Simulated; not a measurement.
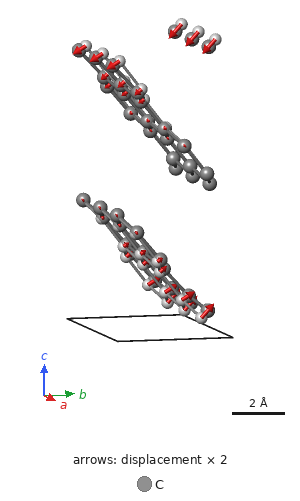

This is a relaxation of a slab of composition C (cut from the C2/m phase). The starting structure is drawn faded, the final one solid; red arrows show the displacements, magnified 2 times.

The picture is a ball-and-stick view of the 3 × 1 repeat of the cell, outlined in the plane, without the vacuum, seen slightly off an axis.

Case: (1 1 1) slab, atoms relaxed. The slab is the (1 1 1) face of C.

The calculation used an electronic-structure code, DFT PBEsol, scalar-relativistic, plane waves, PAW.

The input:
```yaml
crystal:
  lattice:
    - [2.4588653568, 0.0, 0.0]
    - [-0.0082156207, 4.6028676067, 0.0]
    - [0.0, 0.0, 25.6256818996]
  atoms:
    - { symbol: C, position: [0.749205201, 0.7626120255, 0.2926751385] }
    - { symbol: C, position: [0.2488891958, 0.6675969581, 0.3144920543] }
    - { symbol: C, position: [0.2482523995, 0.4777165173, 0.3581472731] }
    - { symbol: C, position: [0.7479363943, 0.3827014499, 0.3799641888] }
    - { symbol: C, position: [0.7472995979, 0.1928210092, 0.4236194076] }
    - { symbol: C, position: [0.2469835927, 0.0978059417, 0.4454363234] }
    - { symbol: C, position: [0.2463467963, 0.907925501, 0.4890915421] }
    - { symbol: C, position: [0.7460307911, 0.8129104335, 0.5109084579] }
    - { symbol: C, position: [0.7453939948, 0.6230299928, 0.5545636766] }
    - { symbol: C, position: [0.2450779895, 0.5280149253, 0.5763805924] }
    - { symbol: C, position: [0.2444411932, 0.3381344846, 0.6200358112] }
    - { symbol: C, position: [0.744125188, 0.2431194171, 0.6418527269] }
    - { symbol: C, position: [0.7434883916, 0.0532389764, 0.6855079457] }
    - { symbol: C, position: [0.2431723864, 0.958223909, 0.7073248615] }
basis:
  ecutwfc: 420
kpoints:
  mp_grid: { grid: [11, 6, 1] }
hamiltonian:
  xc: pbesol
scf:
  occupations: { method: gaussian, width: 0.05 }
output:
  forces: true
  eigenvalues: true
  write_density: true
  write_potential: true
  elf: true
  volumetric_format: npy
relax:
  adjacent_minimum: "off"
  f_tol: 0.02
  max_steps: 60
efield:
  axis: 3
  dipole_correction: true
  ramp_width: 0.04
```

Command:
```bash
dft run input.yaml --threads 1 --pin off --max-ram 2560MiB --backend cpu --events-out ev --progress --plain --runs-dir out
```

What happened in the run?

Answer. Over 6 accepted moves (8 points after the start) the energy falls by 0.237 eV per cell of the calculation. The largest force component goes from 2.2 to 0.018 eV/Å. 2 steps only repeated the SCF at the same geometry. The largest moves relative to the structure's centre, 0.38 Å, are those of C1 and C14. C14 goes at 43° to the normal (−c side). The cell stays as it was. Some distances before and after: C12–C13 1.420 → 1.470 Å, C13–C14 1.420 → 1.375 Å, C10–C11 1.420 → 1.431 Å, C11–C12 1.420 → 1.413 Å. Bond angles that change, for instance: C2–C1–C2 120.0° → 126.8°, C1–C2–C3 120.0° → 116.6°.

Cost: the PBEsol relaxation behind this (14 atoms in its input) took 17 min (wall time) on one thread of Arm Neoverse N1, with a peak memory of 0.6 GiB. The host was shared, so the time is rough. The program was a development build.
